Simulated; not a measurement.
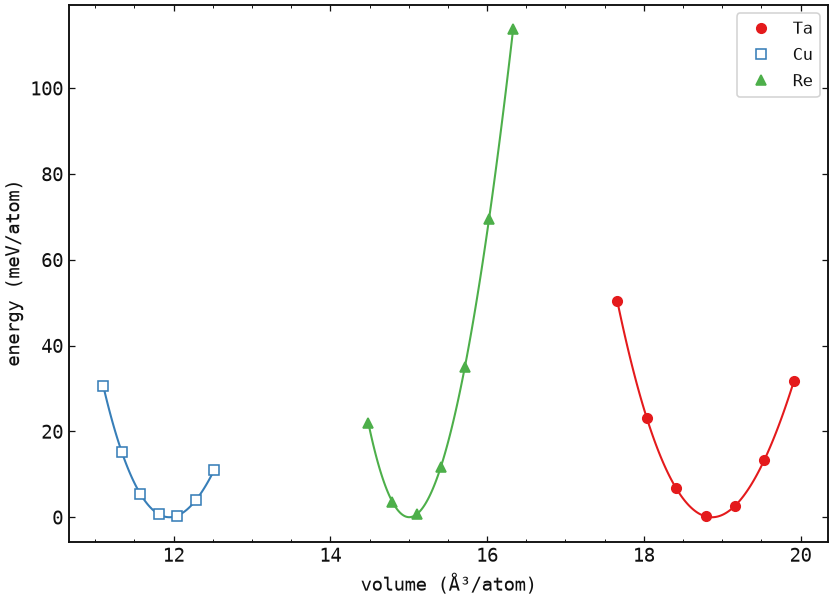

Figure. Energy against volume, with one curve for each element, for Cu, Re and Ta (all in space group Fm-3m (No. 225)).

Settings that differ: Ta: k mesh 11×11×11; Cu: k mesh 13×13×13; Re: k mesh 12×12×12.

The fitted equilibrium volumes, smallest first, are Cu 11.946, Re 15.006, Ta 18.868 Å³/atom. The fitted bulk moduli, smallest first, are Cu 141.8, Ta 189.7, Re 363.5 GPa.

Method: plane-wave DFT, no spin polarisation; energies at scaled volumes of the given cell, shape and fractions fixed, counted from the fit's minimum, third-order Birch-Murnaghan fit. Level: PBE.

- occupations: Fermi–Dirac
- smearing width: 0.05 eV
- potentials: built-in PAW
- wave cutoff: 420 eV
- density cutoff: 1680 eV

Time and hardware: 3 timed runs behind this (PBE equation of state) needed 6.2 to 9.3 s of wall time each, on one thread of Intel Xeon at 2.3 GHz. The hosts were shared with other jobs. The program was a development build.
